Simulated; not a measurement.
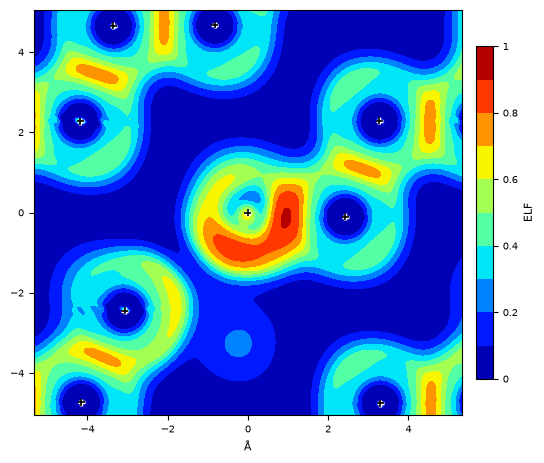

The electron localisation function on a plane through atoms (crosses mark nuclei in the plane).

Method: DFT PBE, scalar-relativistic, plane waves, PAW.

Candidates:
A. BaH₂, a = 4.44 Å, b = 4.44 Å, c = 6.02 Å, α = 90.00°, β = 90.00°, γ = 120.00°. Space group P6₃/mmc; a cell that goes back to a database of computed crystals (as listed there, or changed since), not necessarily the ambient phase.
B. Nb₂Sn₂O₇, a = 7.57 Å, b = 7.57 Å, c = 7.57 Å, α = 60.00°, β = 60.00°, γ = 60.00°. Space group Fd-3m; a cell that goes back to a database of computed crystals (as listed there, or changed since), not necessarily the ambient phase.
C. SiGe₃₀ (cell with a defect), a = 9.98 Å, b = 9.98 Å, c = 9.98 Å, α = 109.47°, β = 109.47°, γ = 109.47°. 

**Which candidate gave the map?**

Candidate C: SiGe₃₀ on the (11̄0) plane of the calculation cell, which holds Si and Ge. Si–Ge (2.43 Å): the ELF peaks at about 0.90 between the atoms. Ge–Ge (2.52 Å): the ELF peaks at about 0.75 between the atoms.

Timing: 3 timed runs behind this (inputs of 6 to 31 atoms) needed 21 s to 7.2 min of wall time each, on 2 to 8 threads of various Arm Neoverse and Intel Xeon processors. The hosts were shared, and the program was a development build.
